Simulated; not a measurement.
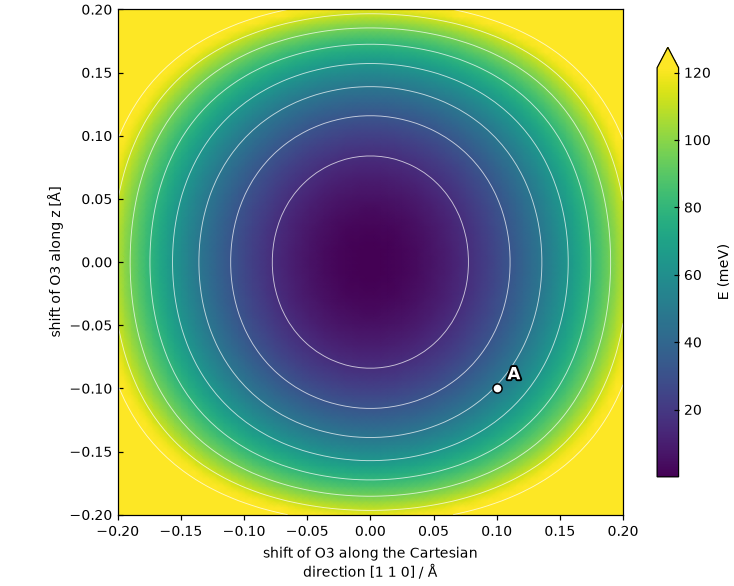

BaTiO3 (Pm-3m, No. 221; 5 atoms in the cell). Atom O3 is moved over a plane while all other atoms and the cell stay fixed (its periodic images move with it) (x, y and z along the cube axes). The first coordinate is: shift of O3 along the Cartesian direction [1 1 0]; the second: shift of O3 along z. Grid: 5 × 5 points; 9 points were computed and 16 follow by symmetry. Points are written as (first, second). All energies are given in meV per cell relative to the lowest grid point. Theory: DFT PBE, scalar-relativistic, plane waves, PAW. Settings: cutoff 420 eV, k-mesh 8×8×8, gaussian smearing 0.05 eV, no spin polarisation.

Drawn: a smooth colour map with a few white contour lines, one colour for all values above the top of the scale, the point A. Between grid points the surface is interpolated.

### Is A at rest? If not, where is it pushed?

A, at (0.1 Å, −0.1 Å), is not a stationary point. The computed force is 0.72 eV/Å in the plane, pointing up and left in the picture (components −0.52 and 0.50 eV/Å).
